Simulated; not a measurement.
**CrTe: single-point calculation (part 2 of 3)**

CrTe (P6₃/mmc, 8 atoms in the cell); DFT PBE+U, scalar-relativistic, plane waves, PAW, Ueff = 7 eV on Cr atom 1 d; Ueff = 7 eV on Cr atom 2 d; Ueff = 7 eV on Cr atom 5 d; Ueff = 7 eV on Cr atom 6 d, spin-polarised; cutoff 420 eV, 6×6×2 k-mesh, Gaussian smearing of 0.05 eV, collinear spins. The structure derives from an entry of the Crystallography Open Database. It belongs to a series of runs on one base structure; here: natural orbitals of the symmetric run, filled by rank.

Geometry of the input (Å; fractional positions):
```
3.9810  0.0000  0.0000
-1.9905  3.4476  0.0000
0.0000  0.0000  12.4220
Cr 0.0000  0.0000  0.0000
Cr 0.0000  0.0000  0.2500
Te 0.3333  0.6667  0.1250
Te 0.6667  0.3333  0.3750
Cr 0.0000  0.0000  0.5000
Cr 0.0000  0.0000  0.7500
Te 0.3333  0.6667  0.6250
Te 0.6667  0.3333  0.8750
```

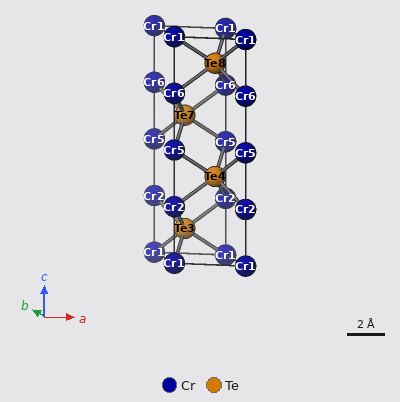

**Figure 1.** The input geometry (ball-and-stick view of the cell of the calculation, seen slightly off an axis; atoms are numbered from 1 in the order of the input). An atom can appear more than once, as a periodic image.

**Output, continued**
```
SCF iter  45: F=—  HF=-41445.236661 eV  |F-HF|=—  |Δ(HF+E_count)|=   4.24e-3  Δρ=1.79e-4 (↑1.79e-4 ↓1.79e-4)  dr2=5.43e-5  dr2_m=3.22e-5  M=0.000 μB ∫|m|=8.769 μB  β_m=0.81  ethr=1.23e-7  ⟨swp⟩=4.2  Hψ=4411  notcnv=0  defer=410
SCF iter  46: F=—  HF=-41445.237547 eV  |F-HF|=—  |Δ(HF+E_count)|=   8.86e-4  Δρ=1.40e-4 (↑1.40e-4 ↓1.40e-4)  dr2=1.36e-5  dr2_m=2.59e-5  M=0.000 μB ∫|m|=8.769 μB  β_m=0.91  ethr=4.53e-8  ⟨swp⟩=3.0  Hψ=3877  notcnv=0  defer=410
SCF iter  47: F=—  HF=-41445.240469 eV  |F-HF|=—  |Δ(HF+E_count)|=   2.92e-3  Δρ=1.25e-4 (↑1.25e-4 ↓1.25e-4)  dr2=7.13e-6  dr2_m=2.06e-5  M=0.000 μB ∫|m|=8.772 μB  β_m=0.58  ethr=1.13e-8  ⟨swp⟩=5.1  Hψ=5408  notcnv=0  defer=414
SCF iter  48: F=—  HF=-41445.243252 eV  |F-HF|=—  |Δ(HF+E_count)|=   2.78e-3  Δρ=1.12e-4 (↑1.12e-4 ↓1.12e-4)  dr2=5.96e-6  dr2_m=1.64e-5  M=0.000 μB ∫|m|=8.776 μB  β_m=0.45  ethr=5.94e-9  ⟨swp⟩=5.3  Hψ=5833  notcnv=0  defer=414
SCF iter  49: F=—  HF=-41445.245536 eV  |F-HF|=—  |Δ(HF+E_count)|=   2.28e-3  Δρ=9.20e-5 (↑9.20e-5 ↓9.20e-5)  dr2=5.21e-6  dr2_m=1.17e-5  M=0.000 μB ∫|m|=8.778 μB  β_m=0.47  ethr=4.97e-9  ⟨swp⟩=5.0  Hψ=5705  notcnv=0  defer=414
SCF iter  50: F=—  HF=-41445.247561 eV  |F-HF|=—  |Δ(HF+E_count)|=   2.02e-3  Δρ=7.25e-5 (↑7.25e-5 ↓7.25e-5)  dr2=4.91e-6  dr2_m=6.76e-6  M=0.000 μB ∫|m|=8.781 μB  β_m=0.99  ethr=4.34e-9  ⟨swp⟩=5.4  Hψ=6048  notcnv=0  defer=415
SCF iter  51: F=—  HF=-41445.248665 eV  |F-HF|=—  |Δ(HF+E_count)|=   1.10e-3  Δρ=8.74e-5 (↑8.74e-5 ↓8.74e-5)  dr2=4.37e-6  dr2_m=9.92e-6  M=0.000 μB ∫|m|=8.783 μB  β_m=1.00  ethr=4.09e-9  ⟨swp⟩=5.5  Hψ=6010  notcnv=0  defer=415
SCF iter  52: F=—  HF=-41445.248889 eV  |F-HF|=—  |Δ(HF+E_count)|=   2.24e-4  Δρ=7.36e-5 (↑7.36e-5 ↓7.36e-5)  dr2=1.83e-5  dr2_m=3.68e-6  M=0.000 μB ∫|m|=8.782 μB  β_m=1.00  ethr=3.64e-9  ⟨swp⟩=3.8  Hψ=4066  notcnv=0  defer=414
SCF iter  53: F=—  HF=-41445.249146 eV  |F-HF|=—  |Δ(HF+E_count)|=   2.57e-4  Δρ=1.24e-4 (↑1.24e-4 ↓1.24e-4)  dr2=1.92e-5  dr2_m=1.89e-5  M=0.000 μB ∫|m|=8.782 μB  β_m=0.65  ethr=3.64e-9  ⟨swp⟩=5.1  Hψ=5641  notcnv=0  defer=414  recentre
SCF iter  54: F=—  HF=-41445.249312 eV  |F-HF|=—  |Δ(HF+E_count)|=   1.67e-4  Δρ=8.57e-5 (↑8.57e-5 ↓8.57e-5)  dr2=1.09e-5  dr2_m=8.65e-6  M=0.000 μB ∫|m|=8.782 μB  β_m=1.00  ethr=3.64e-9  ⟨swp⟩=4.0  Hψ=4000  notcnv=0  defer=414
SCF iter  55: F=—  HF=-41445.249552 eV  |F-HF|=—  |Δ(HF+E_count)|=   2.40e-4  Δρ=6.94e-5 (↑6.94e-5 ↓6.94e-5)  dr2=7.37e-6  dr2_m=4.70e-6  M=0.000 μB ∫|m|=8.784 μB  β_m=1.00  ethr=3.64e-9  ⟨swp⟩=5.2  Hψ=5629  notcnv=0  defer=414
SCF iter  56: F=—  HF=-41445.249625 eV  |F-HF|=—  |Δ(HF+E_count)|=   7.28e-5  Δρ=4.15e-5 (↑4.15e-5 ↓4.15e-5)  dr2=3.24e-6  dr2_m=1.59e-6  M=0.000 μB ∫|m|=8.784 μB  β_m=1.00  ethr=3.64e-9  ⟨swp⟩=3.7  Hψ=4109  notcnv=0  defer=414
SCF iter  57: F=—  HF=-41445.249664 eV  |F-HF|=—  |Δ(HF+E_count)|=   3.91e-5  Δρ=2.29e-5 (↑2.29e-5 ↓2.29e-5)  dr2=1.75e-6  dr2_m=3.26e-7  M=0.000 μB ∫|m|=8.784 μB  β_m=1.00  ethr=2.70e-9  ⟨swp⟩=4.5  Hψ=4131  notcnv=0  defer=414
SCF iter  58: F=—  HF=-41445.249682 eV  |F-HF|=—  |Δ(HF+E_count)|=   1.77e-5  Δρ=1.85e-5 (↑1.85e-5 ↓1.85e-5)  dr2=5.92e-7  dr2_m=3.63e-7  M=0.000 μB ∫|m|=8.784 μB  β_m=1.00  ethr=1.46e-9  ⟨swp⟩=5.0  Hψ=4774  notcnv=0  defer=414
SCF iter  59: F=—  HF=-41445.249695 eV  |F-HF|=—  |Δ(HF+E_count)|=   1.33e-5  Δρ=1.01e-5 (↑1.01e-5 ↓1.01e-5)  dr2=9.11e-8  dr2_m=1.34e-7  M=0.000 μB ∫|m|=8.784 μB  β_m=1.00  ethr=8.33e-11  ⟨swp⟩=15.9  Hψ=17900  notcnv=0
SCF iter  60: F=—  HF=-41445.249698 eV  |F-HF|=—  |Δ(HF+E_count)|=   2.77e-6  Δρ=8.78e-6 (↑8.78e-6 ↓8.78e-6)  dr2=3.78e-8  dr2_m=1.12e-7  M=0.000 μB ∫|m|=8.784 μB  β_m=1.00  ethr=7.59e-11  ⟨swp⟩=11.8  Hψ=14008  notcnv=0
SCF iter  61: F=—  HF=-41445.249702 eV  |F-HF|=—  |Δ(HF+E_count)|=   4.69e-6  Δρ=7.96e-6 (↑7.96e-6 ↓7.96e-6)  dr2=2.01e-8  dr2_m=9.06e-8  M=0.000 μB ∫|m|=8.784 μB  β_m=1.00  ethr=3.15e-11  ⟨swp⟩=12.8  Hψ=14625  notcnv=0
SCF iter  62: F=—  HF=-41445.249706 eV  |F-HF|=—  |Δ(HF+E_count)|=   4.02e-6  Δρ=7.52e-6 (↑7.52e-6 ↓7.52e-6)  dr2=3.60e-8  dr2_m=7.81e-8  M=0.000 μB ∫|m|=8.783 μB  β_m=1.00  ethr=1.68e-11  ⟨swp⟩=12.5  Hψ=14902  notcnv=0
SCF iter  63: F=—  HF=-41445.249710 eV  |F-HF|=—  |Δ(HF+E_count)|=   4.14e-6  Δρ=6.43e-6 (↑6.43e-6 ↓6.43e-6)  dr2=2.56e-8  dr2_m=6.10e-8  M=0.000 μB ∫|m|=8.784 μB  β_m=0.80  ethr=1.68e-11  ⟨swp⟩=11.8  Hψ=13998  notcnv=0
SCF iter  64: F=—  HF=-41445.249716 eV  |F-HF|=—  |Δ(HF+E_count)|=   5.62e-6  Δρ=5.54e-6 (↑5.54e-6 ↓5.54e-6)  dr2=2.74e-8  dr2_m=4.08e-8  M=0.000 μB ∫|m|=8.784 μB  β_m=0.49  ethr=1.68e-11  ⟨swp⟩=12.2  Hψ=14323  notcnv=0
SCF iter  65: F=—  HF=-41445.249720 eV  |F-HF|=—  |Δ(HF+E_count)|=   3.61e-6  Δρ=4.60e-6 (↑4.60e-6 ↓4.60e-6)  dr2=5.18e-9  dr2_m=3.01e-8  M=0.000 μB ∫|m|=8.784 μB  β_m=0.92  ethr=1.68e-11  ⟨swp⟩=12.0  Hψ=14153  notcnv=0
SCF iter  66: F=—  HF=-41445.249724 eV  |F-HF|=—  |Δ(HF+E_count)|=   4.04e-6  Δρ=3.73e-6 (↑3.73e-6 ↓3.73e-6)  dr2=5.21e-9  dr2_m=1.99e-8  M=0.000 μB ∫|m|=8.784 μB  β_m=1.00  ethr=4.32e-12  ⟨swp⟩=12.9  Hψ=14929  notcnv=0
SCF iter  67: F=-41445.249726 eV  HF=-41445.249726 eV  |F-HF|=1.01e-7  |Δ(HF+E_count)|=   1.92e-6  Δρ=3.28e-6 (↑3.28e-6 ↓3.28e-6)  dr2=3.75e-9  dr2_m=1.55e-8  M=0.000 μB ∫|m|=8.784 μB  ethr=4.32e-12  ⟨swp⟩=11.6  Hψ=13838  notcnv=0
WARN: hamiltonian.hubbard: on 8 of 8 specified blocks the occupation matrix of this SCF's result fails the test of the specified filling. At site 0 ↑ (sites count from 0 in the list of atoms of the cell that this SCF solves) the least filled combination of the orbitals specified full has occupation 0.090, and the fullest combination of the orbitals specified empty has occupation 0.090; the filling counts as kept where the first is at least 0.75 and exceeds the second by more than 0.25. The same holds at site 0 ↓, site 1 ↑, site 1 ↓, site 4 ↑, site 4 ↓, site 5 ↑, site 5 ↓. The state of this SCF's result may not hold the specified filling, though these bounds can also misjudge a state that does. This warning does not say which state is lower in energy, or whether the specified filling is a self-consistent state at all; see hamiltonian.hubbard.sites[].starting_ns, Limitations, and scf.initial_density.shell_occupations in the input reference
SCF 1 converged in 67 iterations: F = -41445.249726 eV  dr2 = 3.75e-9
  greatest PAW one-centre occupation: 1.000 electrons in one spin orbital (limit 2), on the Cr atom at site 5 (counted from 0), in its partial waves of l = 0
```

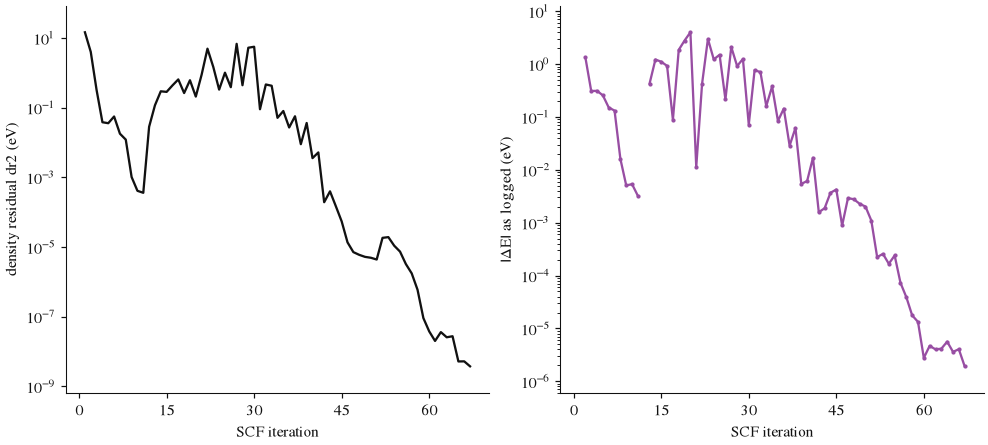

**Figure 2.** Convergence of the self-consistent field: density residual dr2 and size of the energy change against the SCF iteration. The residual falls unevenly and jumps up by a factor of two or more 14 times on the way down.

```
SCF converged after 67 iterations
Magnetization: 0.0000 μB (60.0000 up, 60.0000 down)
Absolute magnetization: 10.4860 μB (∫|ρ↑−ρ↓|, with the PAW one-centre terms)
Spin contamination: 9.4451 ħ² per cell (⟨S²⟩ above its minimum at these occupations)
Per-site moments (μB) at R_I (Å): [(1.0627057656035686, 1.1441816217043785), (1.062705765603568, 1.1441816217043785), (0.27939051960132544, 1.1441816217043785), (-2.050425802530801e-17, 1.1441816217043785), (-1.0627057656035694, 1.1441816217043785), (-1.0627057656035679, 1.1441816217043785), (-0.27939051960132555, 1.1441816217043785), (8.759417797618396e-17, 1.1441816217043785)]
Free energy (F): -41445.249726 eV
Harris-Foulkes:  -41445.249726 eV  (|F-HF|=1.01e-7)
Internal energy: -41445.247958 eV  (E = F + TS)
E sigma→0 (E₀):  -41445.248842 eV
Entropy (-TS):   -0.001768 eV (-0.221 meV/atom)
Fermi energy:    12.874002 eV
--- Per-component energies (eV) ---
  E_band       = -1723.616639
  E_kinetic    = 2113.263282
  E_local      = -10566.678684  (includes V_loc(G=0)·N_el)
  E_nonlocal   = -890.535524
  E_hartree    = 5654.211552
  E_xc         = -1053.541756
  E_vxc        = -1125.466892  (∫ρ·V_xc dr)
  E_hubbard    = -25.166541  (on-site DFT+U / exact-exchange correction)
  E_vhub       = -50.332996  (the Hubbard potential's part of the band-sum identity)
  E_paw        = -23453.638140  (= ΣΔE_a)
  E_vpaw       = -2512.292033  (= ΣTr[D̂ρ^β])
  E_aug_tail   = 0.000713  (compensation charges beyond the density's cutoff)
  E_ewald      = -13223.162860
  E_smearing   = -0.001768  (= −TS)
  E_closure    = 0.000000  (closes the sum)
  Σ components = -41445.249726   (vs F -41445.249726, Δ=0.00e0)
DFT+U double counting: amf (around mean field; hamiltonian.hubbard.double_counting)
--- Specified on-site occupations, and those of the state reported ---
  electrons in the specified blocks: 16.0000 specified, 19.9436 found
  site 4 (l=d) ↓: largest change of an orbital's occupation 0.8803; electrons 3.9000 specified, 3.1248 found; spectral distance 0.8833
  site 5 (l=d) ↓: largest change of an orbital's occupation 0.8803; electrons 3.9000 specified, 3.1248 found; spectral distance 0.8833
  site 0 (l=d) ↑: largest change of an orbital's occupation 0.8803; electrons 3.9000 specified, 3.1248 found; spectral distance 0.8833
  site 1 (l=d) ↑: largest change of an orbital's occupation 0.8803; electrons 3.9000 specified, 3.1248 found; spectral distance 0.8833
  site 1 (l=d) ↓: largest change of an orbital's occupation 0.8552; electrons 0.1000 specified, 1.8611 found; spectral distance 1.2094
  site 5 (l=d) ↑: largest change of an orbital's occupation 0.8552; electrons 0.1000 specified, 1.8611 found; spectral distance 1.2094
  site 0 (l=d) ↓: largest change of an orbital's occupation 0.8552; electrons 0.1000 specified, 1.8611 found; spectral distance 1.2094
  site 4 (l=d) ↑: largest change of an orbital's occupation 0.8552; electrons 0.1000 specified, 1.8611 found; spectral distance 1.2094
--- Forces (eV/Å), atoms counted from 1 ---
  atom   1  Cr     0.00000000    -0.00186964    -0.34609289
  atom   2  Cr    -0.00000000    -0.00186964     0.34609289
  atom   3  Te    -0.00000000     0.00662265    -0.00000000
  atom   4  Te    -0.00000000    -0.00288147     0.00000000
  atom   5  Cr     0.00000000    -0.00186964    -0.34609289
  atom   6  Cr    -0.00000000    -0.00186964     0.34609289
  atom   7  Te    -0.00000000     0.00662265    -0.00000000
  atom   8  Te    -0.00000000    -0.00288147    -0.00000000
  max |Σ_I F_I| component: 3.80e-6 eV/Å
--- Stress (GPa, compression-positive) ---
       17.414148       0.000000      -0.000000
        0.000000      17.426222       0.000000
       -0.000000       0.000000      14.096403
  P = ⅓ Tr σ = 16.3123 GPa (163.123 kbar)
--- Band table (eV; the first three rows and the last of 52) ---
  k-point 0 ↑: bands = ["-57.9834", "-57.9828", "-56.9497", "-56.9451", "-29.4598", "-29.4563", "-29.4500", "-29.4464", "-29.4020", "-29.3642", "-28.4624", "-28.4258", "-28.3917", "-28.3878", "-28.3874", "-28.3836", "-24.1121", "-24.1105", "-24.1099", "-24.0916", "-24.0915", "-24.0559", "-24.0555", "-24.0491", "-24.0337", "-24.0337", "-23.9790", "-23.9787", "-23.9787", "-23.9785", "-23.9782", "-23.9782", "-23.9432", "-23.9432", "-23.9432", "-23.9432", "-0.2943", "0.4439", "0.5058", "1.5782", "6.3878", "7.8857", "7.8888", "8.2428", "8.7152", "8.7185", "8.9550", "9.1443", "9.1454", "9.6109", "9.6119", "10.2813", "11.3311", "11.7992", "11.8020", "12.3981", "12.3981", "12.9340", "12.9775", "12.9781", "13.7534", "13.7588", "15.3851", "15.9808", "16.4651", "16.4656", "16.6298", "16.6341", "16.6490", "17.0113", "18.0277", "18.1360", "18.1382", "18.4747", "18.5114", "18.5121", "18.7304", "18.7305", "19.5617", "19.5627", "19.6414", "19.6424"]
  k-point 1 ↑: bands = ["-57.9834", "-57.9828", "-56.9496", "-56.9452", "-29.4598", "-29.4563", "-29.4500", "-29.4464", "-29.4020", "-29.3642", "-28.4624", "-28.4259", "-28.3916", "-28.3878", "-28.3874", "-28.3836", "-24.1121", "-24.1105", "-24.1099", "-24.0916", "-24.0915", "-24.0559", "-24.0555", "-24.0491", "-24.0337", "-24.0337", "-23.9789", "-23.9788", "-23.9787", "-23.9786", "-23.9782", "-23.9781", "-23.9432", "-23.9432", "-23.9432", "-23.9432", "-0.1894", "0.0304", "1.1182", "1.2464", "6.7945", "7.4845", "7.8873", "7.8904", "8.7026", "8.7056", "9.0643", "9.1643", "9.1654", "9.6022", "9.6032", "10.8479", "11.7726", "11.8316", "11.8343", "11.9803", "12.3099", "12.3105", "13.0517", "13.0528", "13.7438", "13.7490", "15.5352", "15.8415", "16.4618", "16.4626", "16.5753", "16.5793", "16.6805", "17.4261", "18.1733", "18.2061", "18.2085", "18.4748", "18.5687", "18.5688", "18.9416", "18.9418", "18.9517", "18.9534", "20.2964", "20.3217"]
  k-point 2 ↑: bands = ["-57.9834", "-57.9822", "-56.9495", "-56.9456", "-29.4601", "-29.4568", "-29.4514", "-29.4477", "-29.4019", "-29.3643", "-28.4625", "-28.4260", "-28.3929", "-28.3889", "-28.3877", "-28.3841", "-24.1116", "-24.1106", "-24.1104", "-24.0917", "-24.0904", "-24.0557", "-24.0552", "-24.0487", "-24.0333", "-24.0328", "-23.9790", "-23.9789", "-23.9788", "-23.9787", "-23.9776", "-23.9776", "-23.9432", "-23.9432", "-23.9422", "-23.9422", "-0.0282", "0.6479", "0.7008", "1.5911", "6.7322", "7.7362", "7.8906", "8.0891", "8.3837", "8.6831", "8.7021", "9.2189", "9.2338", "9.5847", "9.7397", "10.0898", "10.7666", "11.1022", "11.3786", "11.4878", "11.9122", "12.1267", "12.6423", "12.7670", "13.1121", "13.9731", "15.5870", "16.2967", "16.4094", "16.6624", "16.7205", "17.0672", "17.2830", "17.7443", "17.8686", "18.0031", "18.0419", "18.4558", "18.4612", "18.7649", "19.2111", "19.2329", "19.5413", "19.6638", "19.9446", "19.9470"]
```

The run behind this (8 atoms in its input) took 74 s of wall time on 4 threads of Arm Neoverse V2, with a peak memory of 0.93 GiB. The command was `dft run input.yaml --threads 4 --pin off --max-ram 6144MiB --backend cpu --events-out ev --progress --plain --runs-dir out`. The host was shared with other jobs. The program was a development build.
